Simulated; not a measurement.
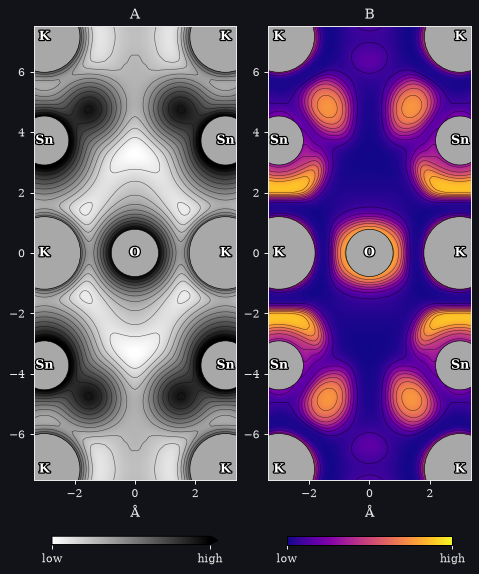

K₂Sn₂O₃: 2 fields on the (100) plane of the conventional cell, with unlabelled colour scales. Grey discs cover the atomic cores.

Space group R-3m; not relaxed (largest force 0.4 eV/Å).

Level of theory: DFT, r2SCAN, PAW, plane waves, scalar-relativistic.

**Match the panels to the quantities (electron localisation function and valence pseudo-density).**

Panel A: valence pseudo-density. Panel B: electron localisation function. From the grid: K–O (3.00 Å): ρ at the midpoint is about 0.07 e/Å³; the ELF is about 0 at the midpoint: a largely ionic contact.

Cost: the run behind this (7 atoms in its input) took 3.9 s on 2 threads of Intel Xeon 6975P-C (Granite Rapids), with a peak memory of 0.9 GiB. The host was shared, and the program was a development build.
